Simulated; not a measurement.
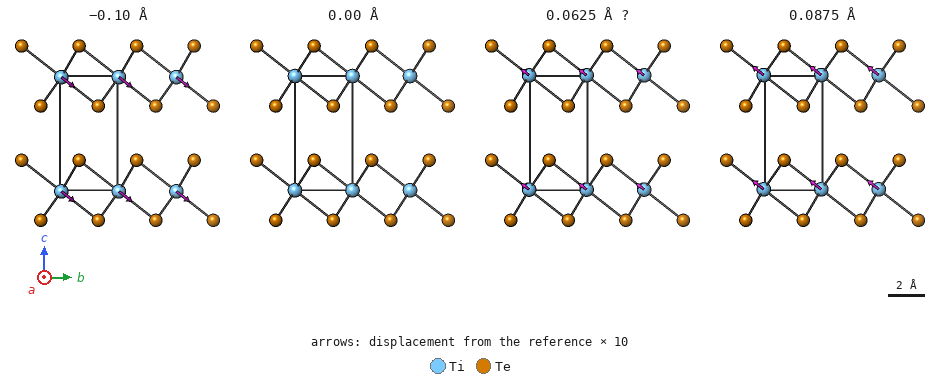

A scan of a crystal of TiTe2 (P-3m1): the whole Ti sublattice is shifted rigidly, towards the nearest copy of atom 2 (Te) at 2.770 Å, all else fixed. A ball-and-stick model of the cell of the calculation, repeated 1 × 2 × 1 with one cell outlined, seen along the a axis. Purple arrows: displacements from the reference.

All numbers below come from DFT PBE, scalar-relativistic, plane waves, PAW. Settings: plane-wave cutoff 420 eV; k-point mesh 12 × 12 × 8; occupations gaussian; smearing width 0.15 eV; no spin polarisation. Energies (free energies at the smearing named) are counted from the cell as listed in its source, which wasn't relaxed.

```
displacement (Å)  energy change (meV/cell)
         −0.1000                      33.4
         −0.0500                       8.2
          0.0000                       0.0
          0.0125                       0.5
          0.0250                       2.0
          0.0375                       4.6
          0.0625                         ?
          0.0750                      18.6
          0.0875                      25.4
```

Fill in the missing row.

A straight line between the two neighbours gives 13.9 meV/cell. A cubic through the four nearest rows (0.0250, 0.0375, 0.0750, 0.0875) gives, with Lagrange weights, (−0.2000)(2.0) + (0.5000)(4.6) + (1.0000)(18.6) + (−0.3000)(25.4) = 12.9 meV/cell. The calculation gives 12.9 meV/cell, so the cubic is right to the digits shown and the straight line 1.0 meV/cell too high, as the curve bends upwards here.

The whole profile:

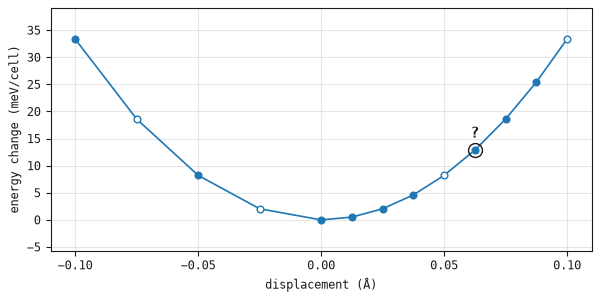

Limits of the set-up: layers or molecules are held without a dispersion correction, so any spacing between them is unreliable.

Timing: 9 of the runs behind this (PBE single point; inputs of 3 atoms) needed 16 to 64 s of wall time each (median 42 s), on one thread of Arm Neoverse V2 or virtual AMD Turin (Zen 5). Launch command: `dft run input.yaml --threads 1 --pin off --max-ram 2560MiB --backend cpu --events-out ev --progress --plain --runs-dir out`. The hosts were shared, and the program was a development build.
